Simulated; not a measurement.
## Electronic structure of BN in real space

Input file:

```
crystal:
  lattice:
    - [1.2511217832, 0.7223354983, 3.3729344033]
    - [-1.2511217832, 0.7223354983, 3.3729344033]
    - [0.0, -1.4446709966, 3.3729344033]
  atoms:
    - { symbol: "N", position: [0.6672382, 0.6672382, 0.6672382] }
    - { symbol: B, position: [0.0003288, 0.0003288, 0.0003288] }
hamiltonian:
  xc: pbe0
  pseudopotentials: { kind: paw }
kpoints:
  mp_grid: { grid: [6, 6, 6] }
  band_path:
    path:
      - [[0.0, 0.0, 0.0], [0.5, 0.0, 0.0], [0.5, 0.1972419765, -0.1972419765]]
      - [[0.8027580235, 0.5, 0.1972419765], [0.5, 0.5, 0.5], [0.0, 0.0, 0.0], [0.3486209883, 0.0, -0.3486209883]]
      - [[0.6513790117, 0.3486209883, 0.0], [0.5, 0.5, 0.0], [0.6513790117, 0.6513790117, 0.1972419765], [0.5, 0.5, 0.5]]
      - [[0.5, 0.0, 0.0], [0.8027580235, 0.3486209883, 0.3486209883]]
    npoints: 4
scf:
  occupations: { method: fermi_dirac, width: 0.05 }
  n_extra_bands: 6
output:
  forces: true
  stress: true
  eigenvalues: true
  fatbands: false
  write_density: true
  write_potential: true
  elf: true
  volumetric_format: npy
```

Launched as:

```sh
dft run input.yaml --threads 2 --pin off --max-ram 5632MiB --backend cpu --events-out ev --progress --plain --runs-dir out
```

Below, planes, directions and counts refer to the conventional cell (a = 2.50 Å, b = 2.50 Å, c = 10.12 Å, α = 90.00°, β = 90.00°, γ = 120.00°).

Space group R3m; a structure from a database of computed crystals, not necessarily the ambient phase.

The calculation used Kohn-Sham DFT of a periodic cell, PBE0, built-in PAW.

The density is the valence pseudo-density of a PAW calculation; it isn't the true density close to the nuclei.

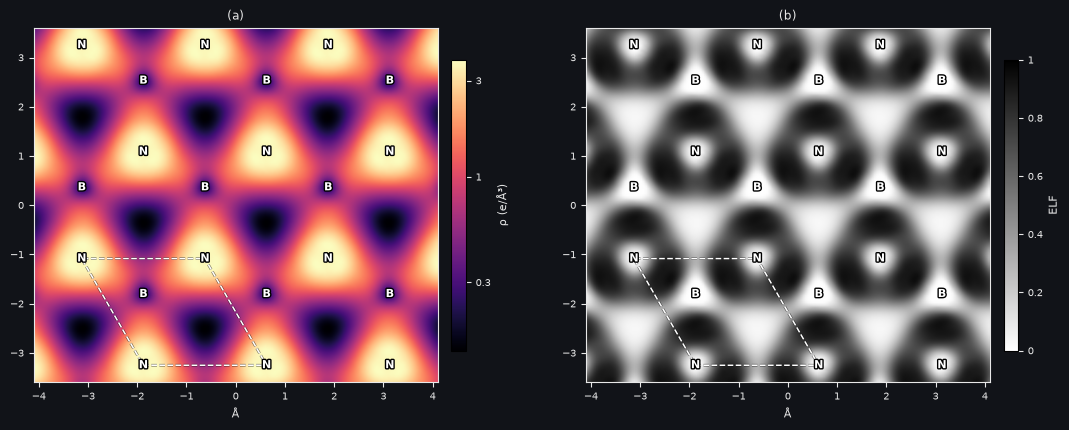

Figure 1. (a) valence pseudo-density; (b) electron localisation function on the (001) plane of the conventional cell.

Question: What does the map show?

Answer:
- Atoms in the plane: N and B.
- B–N (1.44 Å): ρ at the midpoint is about 1.8 e/Å³; the ELF peaks at about 0.95 between the atoms, as expected for a polar covalent bond.
- Between the atoms the lowest density in this plane is 0.14 e/Å³.

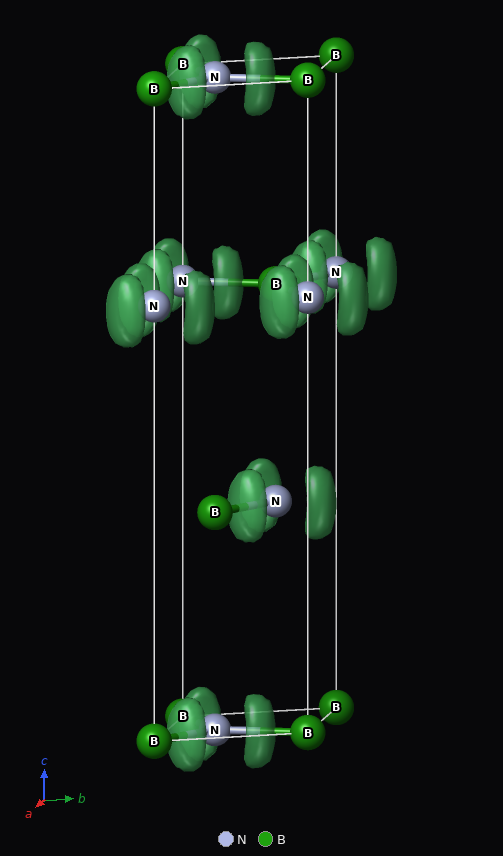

Figure 2. Isosurface of the ELF at 0.85 (green), seen slightly off an axis. Only the valence region is drawn (cores and ρ < 0.01 e/Å³ removed). Sticks mark near contacts.

Question: Where are the electrons localised?

Answer: At this value the surface marks out nine regions between bonded B–N atoms (shared pairs), counted in one cell of 6 atoms. Any copies at cell faces, edges or corners count once.

Question: Metal or insulator at this level of theory?

Answer: It is gapped, with a Kohn–Sham gap of 6.3 eV on the k-point mesh, an upper bound to the gap of this method.

Run time: a run of the PBE0 band structure behind this (2 atoms in its input) took 57 s on 2 threads of Arm Neoverse V2, with a peak memory of 0.62 GiB. The host was shared with other jobs. The program was a development build.
